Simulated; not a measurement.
A periodic structure is given below.

```cif
data_structure
_symmetry_space_group_name_H-M 'P 1'
_symmetry_Int_Tables_number 1
_cell_length_a 2.4322
_cell_length_b 2.4322
_cell_length_c 17.5611
_cell_angle_alpha 90.000
_cell_angle_beta 90.000
_cell_angle_gamma 120.000
_cell_volume 89.97
loop_
_atom_site_label
_atom_site_type_symbol
_atom_site_fract_x
_atom_site_fract_y
_atom_site_fract_z
_atom_site_occupancy
C1 C 0.00000 0.00000 0.91938 1
C2 C 0.33333 0.66667 0.91921 1
C3 C 0.00000 0.00000 0.74745 1
C4 C 0.33333 0.66667 0.74729 1
C5 C 0.66667 0.33333 0.25271 1
C6 C 0.00000 0.00000 0.25255 1
C7 C 0.66667 0.33333 0.08079 1
C8 C 0.00000 0.00000 0.08062 1
C9 C 0.33333 0.66667 0.58604 1
C10 C 0.66667 0.33333 0.58588 1
C11 C 0.33333 0.66667 0.41412 1
C12 C 0.66667 0.33333 0.41396 1
```

### Characterise the structure given above.

The element is carbon. The lattice is rhombohedral (trigonal R) and the space group R-3m (No. 166). The cell holds twelve atoms. Each C has three C in a trigonal planar arrangement at 1.40 Å. The bonds build C layers parallel to (001).

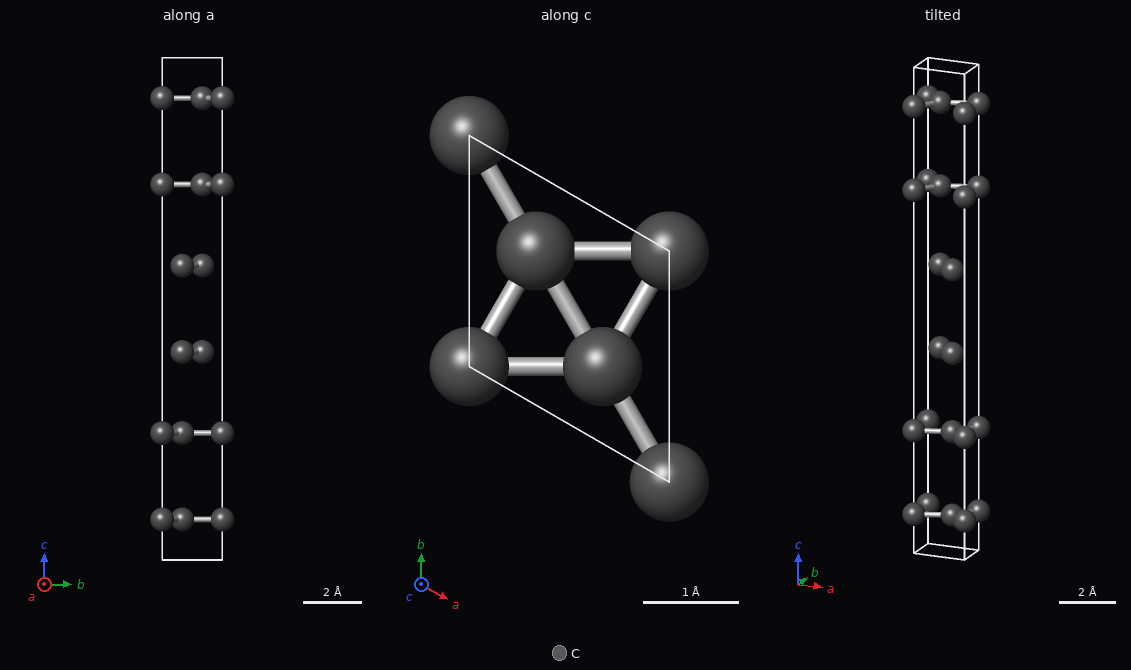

An orthographic ball-and-stick view of the structure, along the a axis, along the c axis and slightly off an axis. The edges of the conventional unit cell are marked.

The cell started as a structure listed in the Materials Project. Earlier steps of the study may have refined or changed the cell and positions. The program was used for an electronic-structure calculation on it.

At this level of theory the cell isn't at rest (compressed, at 15 GPa), so its distances can differ from those at equilibrium, the more so the softer the solid.

Time and hardware: the run behind this (4 atoms in its input) took 24 s of wall time on one thread of Intel Xeon Platinum 8259CL (Skylake/Cascade Lake), with a peak memory of 0.51 GiB. Launch command: `dft run input.yaml --threads 1 --pin off --max-ram 2560MiB --backend cpu --events-out ev --progress --plain --runs-dir out`. The host was shared with other jobs. The program was a development build.
